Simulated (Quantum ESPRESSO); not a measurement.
Electronic-structure run, with input and output: Ta

- system: Ta (Im-3m, 1 atom in the cell)
- method: Kohn-Sham DFT of a periodic cell, r2SCAN, SG15 PBE 1.2, no spin polarisation (Quantum ESPRESSO 7.5)

The structure derives from an entry of the Crystallography Open Database.

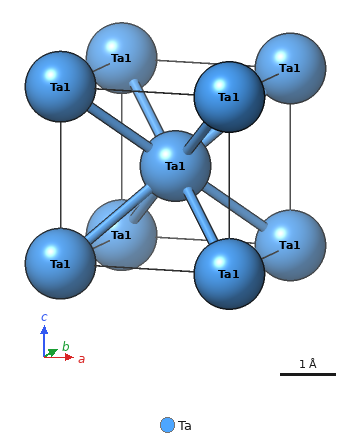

*The structure (ball-and-stick view of the cell 2 times as large as that of the calculation, set on its symmetry axes, seen slightly off an axis; atoms are numbered from 1 in the order of the input).*

Near neighbours in the crystal (not all of them lie inside the picture): Ta has 8 Ta at 2.86 Å.

Input
```
&CONTROL
  calculation = 'scf'
  prefix = 'pwscf'
  outdir = './tmp'
  pseudo_dir = './pseudo'
  tprnfor = .true.
  tstress = .true.
  disk_io = 'low'
/
&SYSTEM
  ibrav = 0
  nat = 1
  ntyp = 1
  ecutwfc = 75
  nbnd = 21
  input_dft = 'r2scan'
  occupations = 'smearing'
  smearing = 'fd'
  degauss = 0.00367493
  nosym = .true.
/
&ELECTRONS
  conv_thr = 1d-08
  electron_maxstep = 120
  mixing_beta = 0.5
/
ATOMIC_SPECIES
Ta   180.9479 Ta_ONCV_PBE-1.2.upf
CELL_PARAMETERS angstrom
  -1.6512800000    1.6512800000    1.6512800000
   1.6512800000   -1.6512800000    1.6512800000
   1.6512800000    1.6512800000   -1.6512800000
ATOMIC_POSITIONS crystal
Ta     0.0000000000    0.0000000000    0.0000000000
K_POINTS automatic
8 8 8 0 0 0
```

File bands.in
```
&CONTROL
  calculation = 'bands'
  prefix = 'pwscf'
  outdir = './tmp'
  pseudo_dir = './pseudo'
  disk_io = 'low'
  verbosity = 'high'
/
&SYSTEM
  ibrav = 0
  nat = 1
  ntyp = 1
  ecutwfc = 75
  nbnd = 21
  input_dft = 'r2scan'
  occupations = 'smearing'
  smearing = 'fd'
  degauss = 0.00367493
  nosym = .true.
/
&ELECTRONS
  conv_thr = 1d-08
  electron_maxstep = 120
  mixing_beta = 0.5
  diago_full_acc = .true.
  startingwfc = 'random'
/
ATOMIC_SPECIES
Ta   180.9479 Ta_ONCV_PBE-1.2.upf
CELL_PARAMETERS angstrom
  -1.6512800000    1.6512800000    1.6512800000
   1.6512800000   -1.6512800000    1.6512800000
   1.6512800000    1.6512800000   -1.6512800000
ATOMIC_POSITIONS crystal
Ta     0.0000000000    0.0000000000    0.0000000000
K_POINTS crystal
60
 0.0000000000  0.0000000000  0.0000000000 1
 0.0416666667 -0.0416666667  0.0416666667 1
 0.0833333333 -0.0833333333  0.0833333333 1
 0.1250000000 -0.1250000000  0.1250000000 1
 0.1666666667 -0.1666666667  0.1666666667 1
 0.2083333333 -0.2083333333  0.2083333333 1
 0.2500000000 -0.2500000000  0.2500000000 1
 0.2916666667 -0.2916666667  0.2916666667 1
 0.3333333333 -0.3333333333  0.3333333333 1
 0.3750000000 -0.3750000000  0.3750000000 1
 0.4166666667 -0.4166666667  0.4166666667 1
 0.4583333333 -0.4583333333  0.4583333333 1
 0.5000000000 -0.5000000000  0.5000000000 1
 0.4375000000 -0.4375000000  0.5000000000 1
 0.3750000000 -0.3750000000  0.5000000000 1
 0.3125000000 -0.3125000000  0.5000000000 1
 0.2500000000 -0.2500000000  0.5000000000 1
 0.1875000000 -0.1875000000  0.5000000000 1
 0.1250000000 -0.1250000000  0.5000000000 1
 0.0625000000 -0.0625000000  0.5000000000 1
 0.0000000000  0.0000000000  0.5000000000 1
 0.0000000000  0.0000000000  0.4444444444 1
 0.0000000000  0.0000000000  0.3888888889 1
 0.0000000000  0.0000000000  0.3333333333 1
 0.0000000000  0.0000000000  0.2777777778 1
 0.0000000000  0.0000000000  0.2222222222 1
 0.0000000000  0.0000000000  0.1666666667 1
 0.0000000000  0.0000000000  0.1111111111 1
 0.0000000000  0.0000000000  0.0555555556 1
 0.0000000000  0.0000000000  0.0000000000 1
 0.0227272727  0.0227272727  0.0227272727 1
 0.0454545455  0.0454545455  0.0454545455 1
 0.0681818182  0.0681818182  0.0681818182 1
 0.0909090909  0.0909090909  0.0909090909 1
 0.1136363636  0.1136363636  0.1136363636 1
 0.1363636364  0.1363636364  0.1363636364 1
 0.1590909091  0.1590909091  0.1590909091 1
 0.1818181818  0.1818181818  0.1818181818 1
 0.2045454545  0.2045454545  0.2045454545 1
 0.2272727273  0.2272727273  0.2272727273 1
 0.2500000000  0.2500000000  0.2500000000 1
 0.2708333333  0.1875000000  0.2708333333 1
 0.2916666667  0.1250000000  0.2916666667 1
 0.3125000000  0.0625000000  0.3125000000 1
 0.3333333333  0.0000000000  0.3333333333 1
 0.3541666667 -0.0625000000  0.3541666667 1
 0.3750000000 -0.1250000000  0.3750000000 1
 0.3958333333 -0.1875000000  0.3958333333 1
 0.4166666667 -0.2500000000  0.4166666667 1
 0.4375000000 -0.3125000000  0.4375000000 1
 0.4583333333 -0.3750000000  0.4583333333 1
 0.4791666667 -0.4375000000  0.4791666667 1
 0.5000000000 -0.5000000000  0.5000000000 1
 0.2500000000  0.2500000000  0.2500000000 1
 0.2083333333  0.2083333333  0.2916666667 1
 0.1666666667  0.1666666667  0.3333333333 1
 0.1250000000  0.1250000000  0.3750000000 1
 0.0833333333  0.0833333333  0.4166666667 1
 0.0416666667  0.0416666667  0.4583333333 1
 0.0000000000  0.0000000000  0.5000000000 1
```

Command:
```bash
OMP_NUM_THREADS=1 mpirun -n 2 pw.x -nk 2 -in pw.in > pw.out
OMP_NUM_THREADS=1 mpirun -n 2 pw.x -nk 2 -in bands.in > bands.out
```

The program's output
```
This program is part of the open-source Quantum ESPRESSO suite
     for quantum simulation of materials; please cite
         "P. Giannozzi et al., J. Phys.:Condens. Matter 21 395502 (2009);
         "P. Giannozzi et al., J. Phys.:Condens. Matter 29 465901 (2017);
         "P. Giannozzi et al., J. Chem. Phys. 152 154105 (2020);
          URL
     in publications or presentations arising from this work. More details at

     IMPORTANT: XC functional enforced from input :
     Exchange-correlation= R2SCAN
                           (   0   0   0   0   0 497 498)
     Any further DFT definition will be discarded
     Please, verify this is what you really want

     K-points division:     npool     =       2
     Subspace diagonalization in iterative solution of the eigenvalue problem:
     a serial algorithm will be used

     G-vector sticks info
     --------------------
     sticks:   dense  smooth     PW     G-vecs:    dense   smooth      PW
     Sum         657     657    233                10641    10641    2315

     Using Slab Decomposition

     bravais-lattice index     =            0
     lattice parameter (alat)  =       5.4048  a.u.
     unit-cell volume          =     121.5399 (a.u.)^3
     number of atoms/cell      =            1
     number of atomic types    =            1
     number of electrons       =        27.00
     number of Kohn-Sham states=           21
     kinetic-energy cutoff     =      75.0000  Ry
     charge density cutoff     =     300.0000  Ry
     scf convergence threshold =      1.0E-08
     mixing beta               =       0.5000
     number of iterations used =            8  plain     mixing
     Exchange-correlation= R2SCAN
                           (   0   0   0   0   0 497 498)

     celldm(1)=   5.404807  celldm(2)=   0.000000  celldm(3)=   0.000000
     celldm(4)=   0.000000  celldm(5)=   0.000000  celldm(6)=   0.000000

     crystal axes: (cart. coord. in units of alat)
               a(1) = (  -0.577350   0.577350   0.577350 )
               a(2) = (   0.577350  -0.577350   0.577350 )
               a(3) = (   0.577350   0.577350  -0.577350 )

     reciprocal axes: (cart. coord. in units 2 pi/alat)
               b(1) = ( -0.000000  0.866025  0.866025 )
               b(2) = (  0.866025 -0.000000  0.866025 )
               b(3) = (  0.866025  0.866025  0.000000 )

     PseudoPot. # 1 for Ta read from file:
     Ta_ONCV_PBE-1.2.upf
     Pseudo is Norm-conserving, Zval = 27.0
     Generated using ONCVPSP code by D. R. Hamann
     Using radial grid of  602 points,  8 beta functions with:
                l(1) =   0
                l(2) =   0
                l(3) =   1
                l(4) =   1
                l(5) =   2
                l(6) =   2
                l(7) =   3
                l(8) =   3

     atomic species   valence    mass     pseudopotential
     Ta               27.00   180.94790     Ta( 1.00)

     No symmetry found

   Cartesian axes

     site n.     atom                  positions (alat units)
         1        Ta     tau(   1) = (   0.0000000   0.0000000   0.0000000  )

     number of k points=   260  Fermi-Dirac smearing, width (Ry)=  0.0037

     Number of k-points >= 100: set verbosity='high' to print them.

     Dense  grid:    10641 G-vectors     FFT dimensions: (  30,  30,  30)

     WARNING: libxc functional with ID  497 depends
      on external parameters: check the user_guide of
      QE if you need to modify them or to check their
      default values.

     WARNING: libxc functional with ID  498 depends
      on external parameters: check the user_guide of
      QE if you need to modify them or to check their
      default values.

     Initial potential from superposition of free atoms

     starting charge      26.9106, renormalised to      27.0000
     Starting wfcs are random

     Self-consistent Calculation

     iteration #  1     ecut=    75.00 Ry     beta= 0.50
     Davidson diagonalization with overlap
     ethr =  1.00E-02,  avg # of iterations =  8.8

     total energy              =    -495.16984329 Ry
     estimated scf accuracy    <      53.81579336 Ry

     iteration #  2     ecut=    75.00 Ry     beta= 0.50
     Davidson diagonalization with overlap
     ethr =  1.00E-02,  avg # of iterations =  1.0

     total energy              =    -495.39147379 Ry
     estimated scf accuracy    <      17.05718020 Ry

     iteration #  3     ecut=    75.00 Ry     beta= 0.50
     Davidson diagonalization with overlap
     ethr =  1.00E-02,  avg # of iterations =  1.0

     total energy              =    -495.40255271 Ry
     estimated scf accuracy    <       0.15054367 Ry

     iteration #  4     ecut=    75.00 Ry     beta= 0.50
     Davidson diagonalization with overlap
     ethr =  5.58E-04,  avg # of iterations =  1.1

     total energy              =    -495.40326674 Ry
     estimated scf accuracy    <       0.00321524 Ry

     iteration #  5     ecut=    75.00 Ry     beta= 0.50
     Davidson diagonalization with overlap
     ethr =  1.19E-05,  avg # of iterations =  2.2

     total energy              =    -495.40329093 Ry
     estimated scf accuracy    <       0.00006604 Ry

     iteration #  6     ecut=    75.00 Ry     beta= 0.50
     Davidson diagonalization with overlap
     ethr =  2.45E-07,  avg # of iterations =  2.1

     total energy              =    -495.40329420 Ry
     estimated scf accuracy    <       0.00005254 Ry

     iteration #  7     ecut=    75.00 Ry     beta= 0.50
     Davidson diagonalization with overlap
     ethr =  1.95E-07,  avg # of iterations =  1.0

     total energy              =    -495.40329447 Ry
     estimated scf accuracy    <       0.00000407 Ry

     iteration #  8     ecut=    75.00 Ry     beta= 0.50
     Davidson diagonalization with overlap
     ethr =  1.51E-08,  avg # of iterations =  1.0

     total energy              =    -495.40329451 Ry
     estimated scf accuracy    <       0.00000028 Ry

     iteration #  9     ecut=    75.00 Ry     beta= 0.50
     Davidson diagonalization with overlap
     ethr =  1.04E-09,  avg # of iterations =  1.0

     End of self-consistent calculation

     Number of k-points >= 100: set verbosity='high' to print the bands.

     the Fermi energy is    29.2131 ev

!    total energy              =    -495.40329451 Ry
     estimated scf accuracy    <          1.7E-09 Ry
     smearing contrib. (-TS)   =      -0.00062856 Ry
     internal energy E=F+TS    =    -495.40266595 Ry

     The total energy is F=E-TS. E is the sum of the following terms:
     one-electron contribution =    -129.37104696 Ry
     hartree contribution      =      98.52123385 Ry
     xc contribution           =     -39.45602873 Ry
     ewald contribution        =    -425.09682411 Ry

     convergence has been achieved in   9 iterations

     Forces acting on atoms (cartesian axes, Ry/au):

     atom    1 type  1   force =     0.00000000    0.00000000    0.00000000

     Total force =     0.000000     Total SCF correction =     0.000127

     Computing stress (Cartesian axis) and pressure

          total   stress  (Ry/bohr**3)                   (kbar)     P=     -113.82
  -0.00077374   0.00000000  -0.00000001         -113.82        0.00       -0.00
   0.00000000  -0.00077374  -0.00000001            0.00     -113.82       -0.00
  -0.00000001  -0.00000001  -0.00077372           -0.00       -0.00     -113.82

=------------------------------------------------------------------------------=
   JOB DONE.
=------------------------------------------------------------------------------=
```

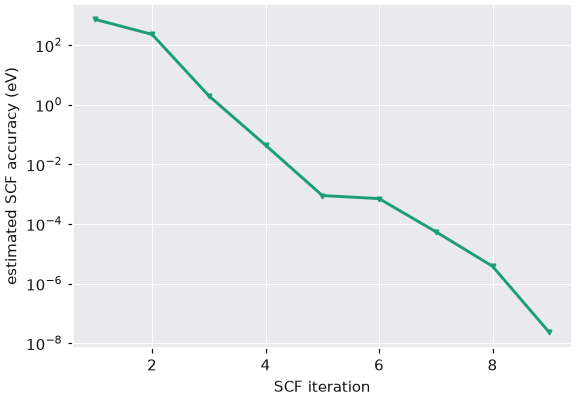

*Convergence of the self-consistent field: estimated SCF accuracy against the iteration.*

The field takes 9 iterations in all.

Results in brief

```tsv
quantity	value
outcome	converged
space group (tolerance 0.01 Å)	Im-3m (229)
electrons treated	27
free energy	−6740.3052 eV
Fermi energy of the self-consistent step	29.213 eV
gap on the k-point mesh	none (metallic)
pressure	−11.38 GPa
largest force (length of the vector)	under 0.001 eV/Å
hardware	2 threads of Arm Neoverse V2, 24 GiB of memory available, shared host
wall time	2.4 min (CPU time 4.9 min)
peak memory	0.22 GiB
```

Further notes kept with the run: potentials made for another functional. Points of doubt noted for this run: coarse mesh; potentials made for another functional. Spin–orbit coupling is left out, which matters for Ta. The cell is under a tension of 11.4 GPa at this level, so it is not at its volume of zero pressure.
